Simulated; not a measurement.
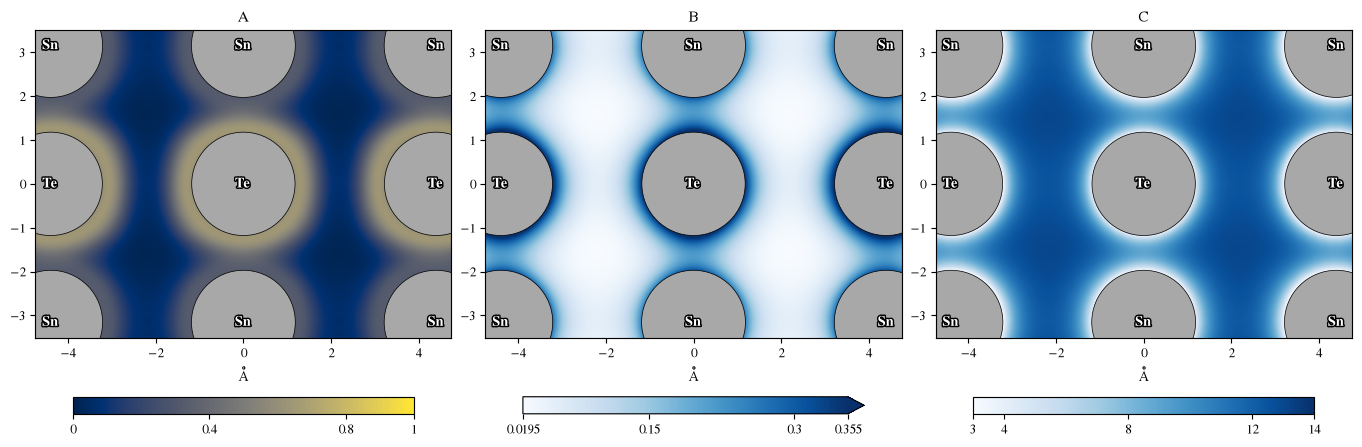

SnTe: 3 fields on the (010) plane of the conventional cell, with unlabelled colour scales. Grey discs cover the atomic cores.

Space group Immm; changed on purpose from its base cell (xy shear strain of +3 %, PAW files); computed pressure about 2 GPa in this cell.

These are results of an electronic-structure code, DFT, PBE, PAW with the program's default frozen-core files, scalar-relativistic, not measurements.

**The panels show electron localisation function, electrostatic potential energy of an electron and valence pseudo-density in some order. Assign them.**

Panel A: electron localisation function. Panel B: valence pseudo-density. Panel C: electrostatic potential energy of an electron (low next to the atoms, rising into the space between them). From the grid: Sn–Te (3.16 Å): ρ at the midpoint is about 0.22 e/Å³; the ELF peaks at about 0.65 in the valence shell of Te, 1.3 Å from its nucleus, and drops to about 0.30 between the two atoms.

The run behind this (2 atoms in its input) needed 21 s on one thread of Arm Neoverse V2, with a peak memory of 0.51 GiB. The host was shared with other jobs. The program was a development build.
